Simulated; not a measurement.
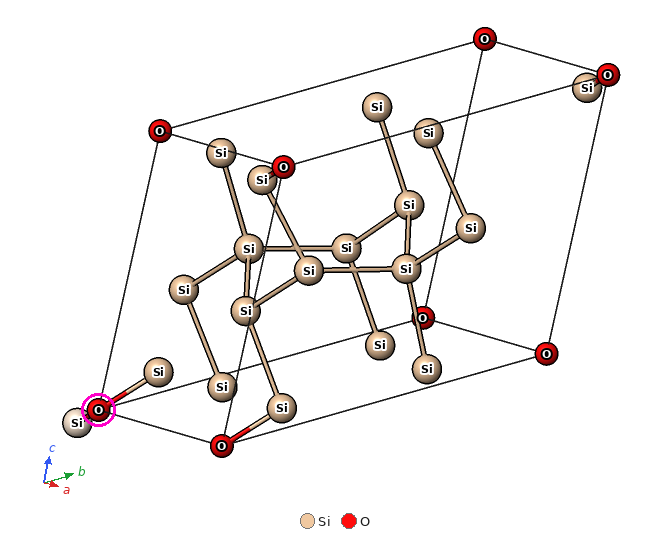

Shown here is a ball-and-stick view of the crystal, taken slightly off an axis. The simulation cell is drawn as a box. The neighbours of the ringed atom that lie outside the box are added in fainter colours.

Size of the cell: a = 7.640 Å, b = 7.640 Å, c = 7.640 Å, α = 60.00°, β = 60.00°, γ = 60.00°.

The composition is Si16O.

**In how many dimensions do the bonds extend?**

The bonds build a three-dimensional framework.

**What sits at the ringed site, and what is around it?**

It is the only oxygen atom in the cell, bonded to two Si in a bent arrangement at about 1.6 Å.

Origin of the cell: a structure listed in the Materials Project, repeated into a supercell with a point defect put in. Later steps of the study changed the cell or its atoms. The atoms were relaxed in a fixed cell with DFT LDA, scalar-relativistic, plane waves, PAW.

The LDA relaxation behind this (17 atoms in its input) needed 2.2 min of wall time on 4 threads of Arm Neoverse V1, with a peak memory of 0.74 GiB. The host was shared with other jobs. The program was a development build.
